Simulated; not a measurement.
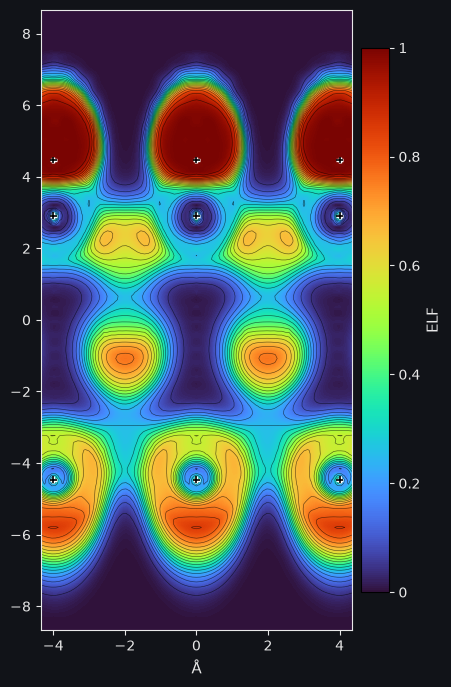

The ELF on a plane through atoms (crosses mark nuclei in the plane).

These are results of DFT PBEsol, scalar-relativistic, plane waves, PAW, not measurements.

Candidates:
A. Ga3As3H (slab), a = 4.00 Å, b = 4.00 Å, c = 26.35 Å, α = 90.00°, β = 90.00°, γ = 120.00°. Relaxed with some atoms held in place (force components of up to 0.3 eV/Å remain on those); the program warned that a starting moment wasn't kept; spin-polarised, but the moments vanished.
B. Mg8HO8 (cell with a defect), a = 5.96 Å, b = 5.96 Å, c = 5.96 Å, α = 60.00°, β = 60.00°, γ = 60.00°. Spin-polarised.
C. BiPd, a = 4.25 Å, b = 4.25 Å, c = 5.64 Å, α = 90.00°, β = 90.00°, γ = 120.00°. Space group P6₃/mmc.

**Which candidate gave the map?**

Candidate A: Ga3As3H on the (11̄0) plane of the calculation cell, a cut from vacuum to vacuum, which holds As, Ga and H. Ga–H (1.56 Å): the ELF climbs to about 1 towards the hydrogen.

Wall times: PBEsol cell relaxation (4 atoms), 77 s on one thread of Arm Neoverse V2; PBEsol relaxation (2 runs, 7 to 17 atoms), 21 s to 3 min each on 2 to 4 threads of Arm Neoverse V1. This isn't a like-for-like benchmark. The hosts were shared, and the program was a development build.
